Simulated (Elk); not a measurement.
**As: 7 runs along one coordinate**

System: As (Pm-3m, 1 atom in the cell).
Method: Kohn-Sham DFT of a periodic cell, LDA, APW+lo converged, no spin polarisation (Elk 11.2.3 (patched build)).

The 7 runs differ only in the geometry, by an even scaling of the cell at fixed fractional positions. The structure derives from a Materials Project entry.

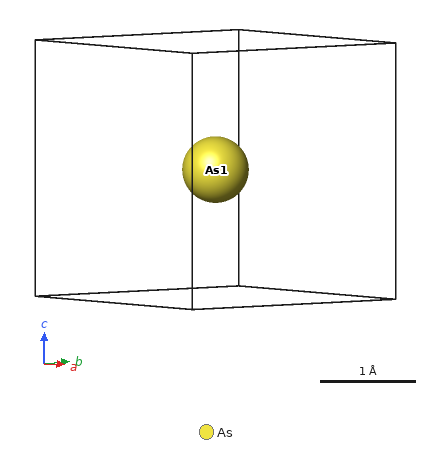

Figure 1. The structure of run 4 (ball-and-stick view of the cell of the calculation, seen at an oblique angle; atoms are numbered from 1 in the order of the input). An atom can appear more than once, as a periodic image.

## Input (elk.in) of run 4
```
tasks
  0

xctype
  3

rgkmax
  10.0

gmaxvr
  20.0

lmaxapw
  10

lmaxo
  8

nrmtscf
  1.5

nxlo
  2

lorbcnd
  .true.

nempty
  8

epspot
  1e-06

epsengy
  1e-05

maxscl
  120

stype
  3

swidth
  0.001837466

tforce
  .true.

sppath
  './'

avec
  5.10921802507 0.00000000000 0.00000000000
  0.00000000000 5.10921802507 0.00000000000
  0.00000000000 0.00000000000 5.10921802507

atoms
  1
  'As.in'
  1
  0.5000000000 0.5000000000 0.5000000000   0.000 0.000 0.000

ngridk
  10 10 10
```

## Species file As.in of run 4
```
 'As'                                       : spsymb
 'arsenic'                                  : spname
  -33.0000                                  : spzn
   136573.7220                              : spmass
  0.348155E-06    2.3900    44.7786    500    : rminsp, rmt, rmaxsp, nrmt
  12                                        : nstsp
   1   0   1   2.00000  T                   : nsp, lsp, ksp, occsp, spcore
   2   0   1   2.00000  T
   2   1   1   2.00000  T
   2   1   2   4.00000  T
   3   0   1   2.00000  T
   3   1   1   2.00000  T
   3   1   2   4.00000  T
   3   2   2   4.00000  F
   3   2   3   6.00000  F
   4   0   1   2.00000  F
   4   1   1   1.00000  F
   4   1   2   2.00000  F
   1                                        : apword
    0.1500   0  F                           : apwe0, apwdm, apwve
   0                                        : nlx
   5                                        : nlorb
   0   2                                    : lorbl, lorbord
    0.1500   0  F                           : lorbe0, lorbdm, lorbve
    0.1500   1  F
   1   2                                    : lorbl, lorbord
    0.1500   0  F                           : lorbe0, lorbdm, lorbve
    0.1500   1  F
   2   2                                    : lorbl, lorbord
    0.1500   0  F                           : lorbe0, lorbdm, lorbve
    0.1500   1  F
   2   2                                    : lorbl, lorbord
    0.1500   0  F                           : lorbe0, lorbdm, lorbve
   -1.4917   0  T
   0   2                                    : lorbl, lorbord
    0.1500   0  F                           : lorbe0, lorbdm, lorbve
   -0.5401   0  T
```

Command:
```bash
OMP_NUM_THREADS=2 elk
```

Run 5 differs from it as follows:
```diff
-  5.10921802507 0.00000000000 0.00000000000
-  0.00000000000 5.10921802507 0.00000000000
-  0.00000000000 0.00000000000 5.10921802507
+  5.14305489206 0.00000000000 0.00000000000
+  0.00000000000 5.14305489206 0.00000000000
+  0.00000000000 0.00000000000 5.14305489206
```

## Results, with one run withheld

```csv
run,volume per atom (Å³),"free energy per atom, from the lowest run given (meV)"
1,18.578,3.69
2,18.973,0.00
3,19.368,1.28
4,19.764,7.03
5,20.159,?
6,20.554,30.09
7,20.949,46.68
```

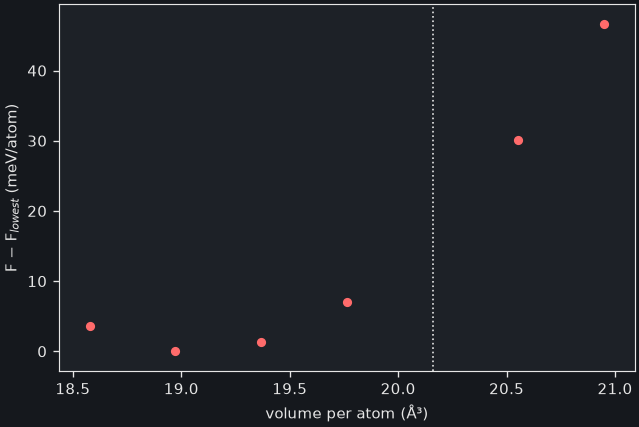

Figure 2. Free energy per atom of the runs given; the dotted line marks run 5.

Estimate the energy of run 5 from the others.

A cubic polynomial in V^(−2/3) (the Birch–Murnaghan form), fitted to the 6 runs given, misses them by at most 0.01 meV per atom. With x = V^(−2/3) − 0.13724 Å⁻², it reads F = 5.2589 − 3717.5 x + 6.4143e+05 x² + 3.1942e+05 x³ (meV per atom). At run 5 it gives 16.76 meV per atom, and the run itself gives 16.76. The fit has its minimum at 19.063 Å³ per atom, where V d²F/dV² gives 94.5 GPa: the bulk modulus at this level, since symmetry fixes the shape and the positions.

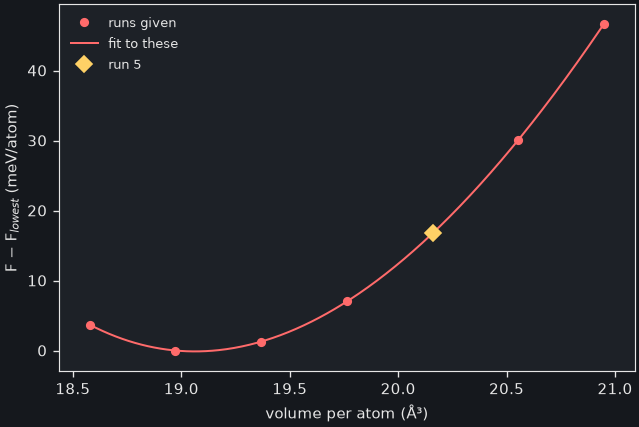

Figure 3. The fit and the withheld run.

## End of the output (run 5)
```
[...]
 Madelung                    :     -2733.7998261045
 xc potential                :     -107.00353463393
 exchange                    :     -77.804142272279
 correlation                 :     -2.9756405129145
 electron entropic           :    -0.86598804094959E-04
 total energy                :     -2258.0687968219



Charges :
 core                        :    18.00000000
 valence                     :    15.00000000
 interstitial                :    1.645773610
 muffin-tins (core leakage)
  species : 1 (As)
   atom 1                    :    31.35422639     (  0.1528777425E-03)
 total in muffin-tins        :    31.35422639
 total calculated charge     :    32.99982861
 total charge                :    33.00000000
 error                       :   0.1713905422E-03

┌──────────────────────────────┐
│ Self-consistent loop stopped │
└──────────────────────────────┘

Warning : core states of species 1 leak from the muffin-tin :   0.1528777425E-03

Wrote STATE.OUT

Forces :
 species :    1 (As)
  atom :    1
   Hellmann-Feynman          :    -0.00000000    0.00000000    0.00000000
   IBS                       :     0.00000000   -0.00000000    0.00000000
   total force               :     0.00000000    0.00000000    0.00000000
   total magnitude           :     0.00000000
```

The program warns: core states of species 1 leak from the muffin-tin.

Run times: 7 timed runs behind this (LDA equation of state) took 11 to 12 s of wall time each (median 11 s), on 2 threads of Arm Neoverse V2. The hosts were shared, so the times are rough.
